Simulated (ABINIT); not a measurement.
**Geometry relaxation of C (part 3 of 3)**

The same run, continued: C (P6₃/mmc, 4 atoms in the cell); Kohn-Sham DFT of a periodic cell, r2SCAN, JTH PAW PBE v2.0, no spin polarisation (ABINIT 10.8.3); cutoff 625.86 eV, 12×12×7 k-mesh, fermi-dirac of 0.05 eV. The structure derives from an entry of the Crystallography Open Database.

Geometry of the input (Å; fractional positions):
```
2.5221  0.0000  0.0000
-1.2611  2.1842  0.0000
0.0000  0.0000  4.1186
C  0.6667  0.3333  0.9375
C  0.3333  0.6667  0.4375
C  0.6667  0.3333  0.5625
C  0.3333  0.6667  0.0625
```

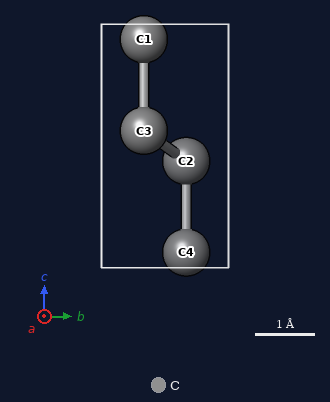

The geometry at step 3 of the log (ball-and-stick view of the cell of the calculation, along the a axis; atoms are numbered from 1 in the order of the input).

## What the program printed, continued
```
--- !ResultsGS
iteration_state: {dtset: 1, itime: 5, icycle: 1, }
comment   : Summary of ground state results
lattice_vectors:
- [  4.7445432,   0.0000000,   0.0000000, ]
- [ -2.3722716,   4.1088949,   0.0000000, ]
- [  0.0000000,   0.0000000,   7.8978091, ]
lattice_lengths: [   4.74454,    4.74454,    7.89781, ]
lattice_angles: [ 90.000,  90.000, 120.000, ] # degrees, (23, 13, 12)
lattice_volume:   1.5396644E+02
convergence: {deltae:  1.271E-09, res2:  1.390E-08, residm:  3.889E-07, diffor: null, }
etotal    :  -2.22669270E+01
entropy   :   0.00000000E+00
fermie    :   4.28923639E-01
cartesian_stress_tensor: # hartree/bohr^3
- [  2.07580697E-06,   1.43083894E-13,   0.00000000E+00, ]
- [  1.43083894E-13,   2.07580658E-06,   0.00000000E+00, ]
- [  0.00000000E+00,   0.00000000E+00,   1.94852188E-06, ]
pressure_GPa:  -5.9824E-02
xred      :
- [  6.6667E-01,   3.3333E-01,   9.3738E-01,  C]
- [  3.3333E-01,   6.6667E-01,   4.3738E-01,  C]
- [  6.6667E-01,   3.3333E-01,   5.6262E-01,  C]
- [  3.3333E-01,   6.6667E-01,   6.2619E-02,  C]
cartesian_forces: # hartree/bohr
- [  4.76720706E-27,   1.32374846E-26,   1.14975910E-05, ]
- [ -1.43016212E-26,  -8.25704484E-27,   1.14975910E-05, ]
- [  2.27009860E-28,   1.31064204E-28,  -1.14975910E-05, ]
- [  9.30740426E-27,  -5.11150395E-27,  -1.14975910E-05, ]
force_length_stats: {min:   1.14975910E-05, max:   1.14975910E-05, mean:   1.14975910E-05, }
...

 Integrated electronic density in atomic spheres:
 ------------------------------------------------
 Atom  Sphere_radius  Integrated_density
    1        1.50737          2.66594144
    2        1.50737          2.66594144
    3        1.50737          2.66594144
    4        1.50737          2.66594144

---OUTPUT-----------------------------------------------------------------------

 Cartesian coordinates (xcart) [bohr]
  2.37227160279030E+00  1.36963164849399E+00  7.40325731930886E+00
 -3.31827382571877E-11  2.73926329698799E+00  3.45435277192324E+00
  2.37227160279030E+00  1.36963164849399E+00  4.44345632284801E+00
 -3.31827382571877E-11  2.73926329698799E+00  4.94551775462387E-01
 Reduced coordinates (xred)
  6.66666666666666E-01  3.33333333333333E-01  9.37381143361669E-01
  3.33333333333333E-01  6.66666666666666E-01  4.37381143361669E-01
  6.66666666666666E-01  3.33333333333333E-01  5.62618856638331E-01
  3.33333333333333E-01  6.66666666666666E-01  6.26188566383310E-02
 Cartesian forces (fcart) [Ha/bohr]; max,rms= 1.14976E-05 6.63814E-06 (free atoms)
  4.76720706173246E-27  1.32374845864003E-26  1.14975909752849E-05
 -1.43016211851974E-26 -8.25704484115920E-27  1.14975909752849E-05
  2.27009860082499E-28  1.31064203827925E-28 -1.14975909752849E-05
  9.30740426338243E-27 -5.11150394906903E-27 -1.14975909752849E-05
 Gradient of E wrt nuclear positions in reduced coordinates (gred)
 -2.26182198744968E-26 -4.30823235704702E-26 -9.08057785725653E-05
  6.78546596234906E-26 -7.48485670936092E-42 -9.08057785725653E-05
 -1.07705808926176E-27 -3.47483242226631E-42  9.08057785725653E-05
 -4.41593816597319E-26  4.30823235704702E-26  9.08057785725653E-05
 Scale of Primitive Cell (acell) [bohr]
  4.74454320561379E+00  4.74454320569721E+00  7.89780909477125E+00
 Real space primitive translations (rprimd) [bohr]
  4.74454320561379E+00  0.00000000000000E+00  0.00000000000000E+00
 -2.37227160285667E+00  4.10889494548198E+00  0.00000000000000E+00
  0.00000000000000E+00  0.00000000000000E+00  7.89780909477125E+00
 Unitary Cell Volume (ucvol) [Bohr^3]=  1.53966442485627E+02
 Angles (23,13,12)= [degrees]
  9.00000000000000E+01  9.00000000000000E+01  1.20000000000112E+02
 Lengths [Bohr]
  4.74454320561379E+00  4.74454320569721E+00  7.89780909477125E+00
 Stress tensor in cartesian coordinates (strten) [Ha/bohr^3]
  2.07580697283993E-06  1.43083894304298E-13  0.00000000000000E+00
  1.43083894304298E-13  2.07580658427228E-06  0.00000000000000E+00
  0.00000000000000E+00  0.00000000000000E+00  1.94852188497435E-06
 Total energy (etotal) [Ha]= -2.22669269992685E+01

 Difference of energy with previous step (new-old):
           Absolute (Ha)=-2.34785E-05
           Relative     =-1.05441E-06

--- Iteration: ( 6/60) Internal Cycle: (1/1)
--------------------------------------------------------------------------------

---SELF-CONSISTENT-FIELD CONVERGENCE--------------------------------------------

--- !BeginCycle
iteration_state: {dtset: 1, itime: 6, icycle: 1, }
solver: {iscf: 17, nstep: 100, nline: 4, wfoptalg: 10, }
tolerances: {tolvrs: 1.00E-07, }
...

     iter   Etot(hartree)      deltaE(h)  residm     nres2
 ETOT  1  -22.266927012634    -2.227E+01 2.156E-06 3.201E-06
 ETOT  2  -22.266927017440    -4.806E-09 6.195E-08 7.377E-08

 At SCF step    2       nres2   =  7.38E-08 < tolvrs=  1.00E-07 =>converged.

Result for kinetic energy density :

--------------------------------------------------------------------------------
 Total kinetic energy density [Ha/Bohr^3]
)     Maximum=    8.0803E-01  at reduced coord.    0.6875    0.3438    0.9444
)     Minimum=    1.1831E-02  at reduced coord.    0.0000    0.0000    0.2407
   Integrated=    1.3794E+01
--------------------------------------------------------------------------------

 Cartesian components of stress tensor (hartree/bohr^3)
  sigma(1 1)=  1.41858729E-06  sigma(3 2)=  0.00000000E+00
  sigma(2 2)=  1.41858690E-06  sigma(3 1)=  0.00000000E+00
  sigma(3 3)=  9.60448535E-07  sigma(2 1)=  1.43093177E-13

--- !ResultsGS
iteration_state: {dtset: 1, itime: 6, icycle: 1, }
comment   : Summary of ground state results
lattice_vectors:
- [  4.7444642,   0.0000000,   0.0000000, ]
- [ -2.3722321,   4.1088265,   0.0000000, ]
- [  0.0000000,   0.0000000,   7.8975982, ]
lattice_lengths: [   4.74446,    4.74446,    7.89760, ]
lattice_angles: [ 90.000,  90.000, 120.000, ] # degrees, (23, 13, 12)
lattice_volume:   1.5395720E+02
convergence: {deltae: -4.806E-09, res2:  7.377E-08, residm:  6.195E-08, diffor: null, }
etotal    :  -2.22669270E+01
entropy   :   0.00000000E+00
fermie    :   4.28958805E-01
cartesian_stress_tensor: # hartree/bohr^3
- [  1.41858729E-06,   1.43093177E-13,   0.00000000E+00, ]
- [  1.43093177E-13,   1.41858690E-06,   0.00000000E+00, ]
- [  0.00000000E+00,   0.00000000E+00,   9.60448535E-07, ]
pressure_GPa:  -3.7243E-02
xred      :
- [  6.6667E-01,   3.3333E-01,   9.3738E-01,  C]
- [  3.3333E-01,   6.6667E-01,   4.3738E-01,  C]
- [  6.6667E-01,   3.3333E-01,   5.6262E-01,  C]
- [  3.3333E-01,   6.6667E-01,   6.2617E-02,  C]
cartesian_forces: # hartree/bohr
- [  1.81610912E-27,   1.78250285E-26,  -2.32363379E-06, ]
- [  1.63449821E-26,   1.36309042E-26,  -2.32363379E-06, ]
- [ -1.27127639E-26,  -1.99220907E-26,   2.32363379E-06, ]
- [ -5.44832737E-27,  -1.15338420E-26,   2.32363379E-06, ]
force_length_stats: {min:   2.32363379E-06, max:   2.32363379E-06, mean:   2.32363379E-06, }
...

 Integrated electronic density in atomic spheres:
 ------------------------------------------------
 Atom  Sphere_radius  Integrated_density
    1        1.50737          2.66591243
    2        1.50737          2.66591243
    3        1.50737          2.66591243
    4        1.50737          2.66591243

---OUTPUT-----------------------------------------------------------------------

 Cartesian coordinates (xcart) [bohr]
  2.37223209919032E+00  1.36960884107991E+00  7.40307457595994E+00
 -3.31818500685345E-11  2.73921768215982E+00  3.45427545622196E+00
  2.37223209919032E+00  1.36960884107991E+00  4.44332278325400E+00
 -3.31818500685345E-11  2.73921768215982E+00  4.94523663516018E-01
 Reduced coordinates (xred)
  6.66666666666666E-01  3.33333333333333E-01  9.37383031078467E-01
  3.33333333333333E-01  6.66666666666666E-01  4.37383031078467E-01
  6.66666666666666E-01  3.33333333333333E-01  5.62616968921533E-01
  3.33333333333333E-01  6.66666666666666E-01  6.26169689215327E-02
 Cartesian forces (fcart) [Ha/bohr]; max,rms= 2.32363E-06 1.34155E-06 (free atoms)
  1.81610912291734E-27  1.78250285466278E-26 -2.32363378593476E-06
  1.63449821062560E-26  1.36309041828965E-26 -2.32363378593476E-06
 -1.27127638604213E-26 -1.99220907287134E-26  2.32363378593476E-06
 -5.44832736875201E-27 -1.15338420008109E-26  2.32363378593476E-06
 Gradient of E wrt nuclear positions in reduced coordinates (gred)
 -8.61646471409404E-27 -6.89317177127523E-26  1.83511260969852E-05
 -7.75481824268463E-26 -1.72329294281881E-26  1.83511260969852E-05
  6.03152529986583E-26  5.16987882845642E-26 -1.83511260969852E-05
  2.58493941422821E-26  3.44658588563762E-26 -1.83511260969852E-05
 Scale of Primitive Cell (acell) [bohr]
  4.74446419841383E+00  4.74446419849725E+00  7.89759823947596E+00
 Real space primitive translations (rprimd) [bohr]
  4.74446419841383E+00  0.00000000000000E+00  0.00000000000000E+00
 -2.37223209925669E+00  4.10882652323974E+00  0.00000000000000E+00
  0.00000000000000E+00  0.00000000000000E+00  7.89759823947596E+00
 Unitary Cell Volume (ucvol) [Bohr^3]=  1.53957204309550E+02
 Angles (23,13,12)= [degrees]
  9.00000000000000E+01  9.00000000000000E+01  1.20000000000112E+02
 Lengths [Bohr]
  4.74446419841383E+00  4.74446419849725E+00  7.89759823947596E+00
 Stress tensor in cartesian coordinates (strten) [Ha/bohr^3]
  1.41858728609431E-06  1.43093177312519E-13  0.00000000000000E+00
  1.43093177312519E-13  1.41858689749023E-06  0.00000000000000E+00
  0.00000000000000E+00  0.00000000000000E+00  9.60448534865002E-07
 Total energy (etotal) [Ha]= -2.22669270174402E+01

 Difference of energy with previous step (new-old):
           Absolute (Ha)=-1.81717E-08
           Relative     =-8.16085E-10

 At Broyd/MD step   6, gradients are converged :
  max grad (force/stress) = 1.4186E-04 < tolmxf= 2.0000E-04 ha/bohr (free atoms)

================================================================================

 ----iterations are completed or convergence reached----

 Mean square residual over all n,k,spin=   23.156E-11; max=  61.946E-09
 reduced coordinates (array xred) for    4 atoms
       0.666666666667      0.333333333333      0.937383031078
       0.333333333333      0.666666666667      0.437383031078
       0.666666666667      0.333333333333      0.562616968922
       0.333333333333      0.666666666667      0.062616968922
 rms dE/dt=  1.0595E-05; max dE/dt=  1.8351E-05; dE/dt below (all hartree)
    1       0.000000000000     -0.000000000000      0.000018351126
    2      -0.000000000000     -0.000000000000      0.000018351126
    3       0.000000000000      0.000000000000     -0.000018351126
    4       0.000000000000      0.000000000000     -0.000018351126

 cartesian coordinates (angstrom) at end:
    1      1.25533116501247     0.72476578605907     3.91753835355569
    2     -0.00000000001756     1.44953157211814     1.82792385037414
    3      1.25533116501247     0.72476578605907     2.35130515598895
    4     -0.00000000001756     1.44953157211814     0.26169065280741

 cartesian forces (hartree/bohr) at end:
    1      0.00000000000000     0.00000000000000    -0.00000232363379
    2      0.00000000000000     0.00000000000000    -0.00000232363379
    3     -0.00000000000000    -0.00000000000000     0.00000232363379
    4     -0.00000000000000    -0.00000000000000     0.00000232363379
 frms,max,avg= 1.3415506E-06 2.3236338E-06   0.000E+00  0.000E+00  0.000E+00 h/b

 cartesian forces (eV/Angstrom) at end:
    1      0.00000000000000     0.00000000000000    -0.00011948605341
    2      0.00000000000000     0.00000000000000    -0.00011948605341
    3     -0.00000000000000    -0.00000000000000     0.00011948605341
    4     -0.00000000000000    -0.00000000000000     0.00011948605341
 frms,max,avg= 6.8985305E-05 1.1948605E-04   0.000E+00  0.000E+00  0.000E+00 e/A
 length scales=  4.744464198414  4.744464198497  7.897598239476 bohr
              =  2.510662330043  2.510662330087  4.179229006363 angstroms
 Fermi (or HOMO) energy (hartree) =   0.42896   Average Vxc (hartree)=  -0.52380
 Eigenvalues (hartree) for nkpt=  76  k points:
 kpt#   1, nband= 12, wtk=  0.00099, kpt=  0.0000  0.0000  0.0000 (reduced coord)
  -0.45894   -0.24936   -0.14102    0.26401    0.26401    0.36573    0.38286    0.38286
   0.57478    0.57478    0.58845    0.68887
      occupation numbers for kpt#   1
   2.00000    2.00000    2.00000    2.00000    2.00000    2.00000    2.00000    2.00000
   0.00000    0.00000    0.00000    0.00000
 prteigrs : prtvol=0 or 1, do not print more k-points.

 Fermi (or HOMO) energy (eV) =  11.67256   Average Vxc (eV)= -14.25322
 Eigenvalues (   eV  ) for nkpt=  76  k points:
 kpt#   1, nband= 12, wtk=  0.00099, kpt=  0.0000  0.0000  0.0000 (reduced coord)
 -12.48852   -6.78539   -3.83726    7.18412    7.18412    9.95211   10.41826   10.41826
  15.64068   15.64068   16.01242   18.74509
 prteigrs : prtvol=0 or 1, do not print more k-points.

--- !EnergyTerms
iteration_state     : {dtset: 1, itime: 6, icycle: 1, }
comment             : Components of total free energy in Hartree
kinetic             :  1.37937394245587E+01
hartree             :  1.97691497707281E+00
xc                  : -8.36744819865232E+00
Ewald energy        : -2.54926498789224E+01
psp_core            :  1.81838430852026E+00
local_psp           : -9.40290532160001E+00
PAW spherical_terms :  3.40708307621157E+00
internal            : -2.22668816128115E+01
'-kT*entropy'       : -1.14931546364804E-15
total_energy        : -2.22668816128115E+01
total_energy_eV     : -6.05912716059745E+02
...

--- !EnergyTermsDC
iteration_state     : {dtset: 1, itime: 6, icycle: 1, }
comment             : '"Double-counting" decomposition of free energy'
band_energy         :  3.92672365642257E-01
Ewald energy        : -2.54926498789224E+01
psp_core            :  1.81838430852026E+00
xc_dc               : -9.64099730451785E-01
PAW spherical_terms :  1.97876591777152E+00
internal            : -2.22669270174402E+01
'-kT*entropy'       : -1.14931546364804E-15
total_energy_dc     : -2.22669270174402E+01
total_energy_dc_eV  : -6.05913951582635E+02
...

--- !EnergyTermsWithPAWCore
iteration_state     : {dtset: 1, itime: 6, icycle: 1, }
comment             : 'Components of total free energy, including PAW core contributions'
Total energy        : -1.52507422721959E+02
Total energy DC     : -1.52507468126588E+02
Total energy (eV)   : -4.14993838506634E+03
Total energy DC (eV): -4.14993962058923E+03
...

 rms coord change=  6.7532E-05   atom, delta coord (reduced):
     1        0.000000000000      0.000000000000     -0.000116968922
     2        0.000000000000      0.000000000000     -0.000116968922
     3        0.000000000000      0.000000000000      0.000116968922
     4        0.000000000000      0.000000000000      0.000116968922

 Cartesian components of stress tensor (hartree/bohr^3)
  sigma(1 1)=  1.41858729E-06  sigma(3 2)=  0.00000000E+00
  sigma(2 2)=  1.41858690E-06  sigma(3 1)=  0.00000000E+00
  sigma(3 3)=  9.60448535E-07  sigma(2 1)=  1.43093177E-13

-Cartesian components of stress tensor (GPa)         [Pressure= -3.7243E-02 GPa]
- sigma(1 1)=  4.17362789E-02  sigma(3 2)=  0.00000000E+00
- sigma(2 2)=  4.17362675E-02  sigma(3 1)=  0.00000000E+00
- sigma(3 3)=  2.82573715E-02  sigma(2 1)=  4.20994662E-09

== END DATASET(S) ==============================================================
================================================================================

 -outvars: echo values of variables after computation  --------
            acell      4.7444641984E+00  4.7444641985E+00  7.8975982395E+00 Bohr
           etotal     -2.2266927017E+01
            fcart      1.8161091229E-27  1.7825028547E-26 -2.3236337859E-06
                       1.6344982106E-26  1.3630904183E-26 -2.3236337859E-06
                      -1.2712763860E-26 -1.9922090729E-26  2.3236337859E-06
                      -5.4483273688E-27 -1.1533842001E-26  2.3236337859E-06
            rprim      1.0000000000E+00  0.0000000000E+00  0.0000000000E+00
                      -5.0000000000E-01  8.6602540378E-01  0.0000000000E+00
                       0.0000000000E+00  0.0000000000E+00  1.0000000000E+00
           strten      1.4185872861E-06  1.4185868975E-06  9.6044853487E-07
                       0.0000000000E+00  0.0000000000E+00  1.4309317731E-13
           xangst      1.2553311650E+00  7.2476578606E-01  3.9175383536E+00
                      -1.7559078860E-11  1.4495315721E+00  1.8279238504E+00
                       1.2553311650E+00  7.2476578606E-01  2.3513051560E+00
                      -1.7559078860E-11  1.4495315721E+00  2.6169065281E-01
             xred      6.6666666667E-01  3.3333333333E-01  9.3738303108E-01
                       3.3333333333E-01  6.6666666667E-01  4.3738303108E-01
                       6.6666666667E-01  3.3333333333E-01  5.6261696892E-01
                       3.3333333333E-01  6.6666666667E-01  6.2616968922E-02
 Calculation completed.
```

## Trajectory as extended XYZ (Å, eV, eV/Å), 6 frames, from step=0 to step=5
```
4
Lattice="2.5221 0.0000 0.0000 -1.2611 2.1842 0.0000 0.0000 0.0000 4.1186" Properties=species:S:1:pos:R:3:forces:R:3 step=0 energy=-605.90450
C     1.2611    0.7281    3.8612    0.0000   0.0000  -0.1777
C     0.0000    1.4561    1.8019    0.0000   0.0000  -0.1777
C     1.2611    0.7281    2.3167    0.0000   0.0000   0.1777
C     0.0000    1.4561    0.2574    0.0000   0.0000   0.1777
4
Lattice="2.5069 0.0000 0.0000 -1.2535 2.1711 0.0000 0.0000 0.0000 4.2036" Properties=species:S:1:pos:R:3:forces:R:3 step=1 energy=-605.90877
C     1.2535    0.7237    3.9390    0.0000   0.0000   0.0099
C     0.0000    1.4474    1.8372    0.0000   0.0000   0.0099
C     1.2535    0.7237    2.3664    0.0000   0.0000  -0.0099
C     0.0000    1.4474    0.2646    0.0000   0.0000  -0.0099
4
Lattice="2.5110 0.0000 0.0000 -1.2555 2.1746 0.0000 0.0000 0.0000 4.1783" Properties=species:S:1:pos:R:3:forces:R:3 step=2 energy=-605.91181
C     1.2555    0.7249    3.9126    0.0000   0.0000   0.2613
C     0.0000    1.4497    1.8234    0.0000   0.0000   0.2613
C     1.2555    0.7249    2.3549    0.0000   0.0000  -0.2613
C     0.0000    1.4497    0.2657    0.0000   0.0000  -0.2613
4
Lattice="2.5121 0.0000 0.0000 -1.2561 2.1756 0.0000 0.0000 0.0000 4.1707" Properties=species:S:1:pos:R:3:forces:R:3 step=3 energy=-605.91331
C     1.2561    0.7252    3.9106    0.0000   0.0000  -0.0761
C     0.0000    1.4504    1.8253    0.0000   0.0000  -0.0761
C     1.2561    0.7252    2.3454    0.0000   0.0000   0.0761
C     0.0000    1.4504    0.2601    0.0000   0.0000   0.0761
4
Lattice="2.5107 0.0000 0.0000 -1.2554 2.1743 0.0000 0.0000 0.0000 4.1793" Properties=species:S:1:pos:R:3:forces:R:3 step=4 energy=-605.91395
C     1.2554    0.7248    3.9176    0.0000   0.0000   0.0006
C     0.0000    1.4496    1.8280    0.0000   0.0000   0.0006
C     1.2554    0.7248    2.3514    0.0000   0.0000  -0.0006
C     0.0000    1.4496    0.2617    0.0000   0.0000  -0.0006
4
Lattice="2.5107 0.0000 0.0000 -1.2553 2.1743 0.0000 0.0000 0.0000 4.1792" Properties=species:S:1:pos:R:3:forces:R:3 step=5 energy=-605.91395
C     1.2553    0.7248    3.9175    0.0000   0.0000  -0.0001
C     0.0000    1.4495    1.8279    0.0000   0.0000  -0.0001
C     1.2553    0.7248    2.3513    0.0000   0.0000   0.0001
C     0.0000    1.4495    0.2617    0.0000   0.0000   0.0001
```

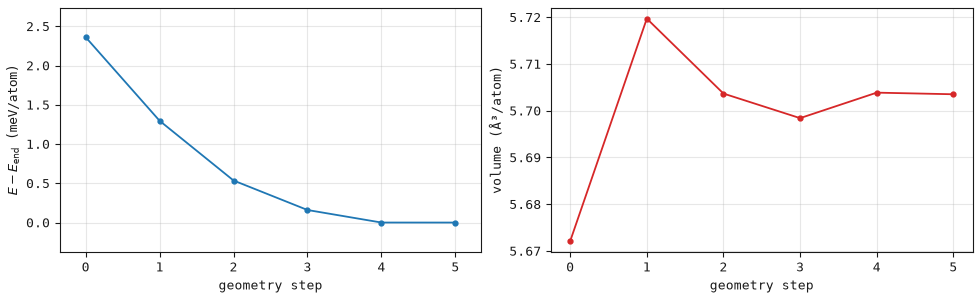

Progress of the relaxation, step by step (steps are counted from 0).

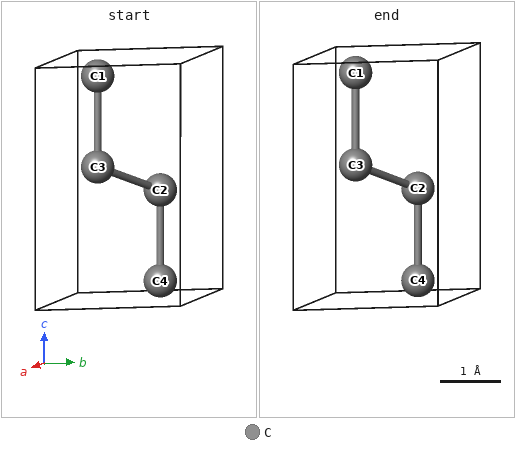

Before (left) and after (right) the relaxation, at one scale (ball-and-stick view of the cell of the calculation, seen slightly off an axis). No atom moves by more than 0.005 Å relative to the cell. The drawn cell changes as follows: a = b 2.522 → 2.511 Å (−0.5 %), c 4.119 → 4.179 Å (+1.5 %); the volume changes by +0.6 %. Distances before and after: C1–C3 1.544 → 1.566 Å. The space group stays P6_3/mmc (No. 194). The energy falls by 2.4 meV per atom in 5 geometry steps. The largest force component goes from 0.18 to 0.00012 eV/Å. (Atoms are counted from 1 in the order of the input.)

Hardware: 4 MPI ranks of Arm Neoverse V1. Launch command: `mpirun --bind-to none -np 4 abinit run.abi > log 2>&1`.
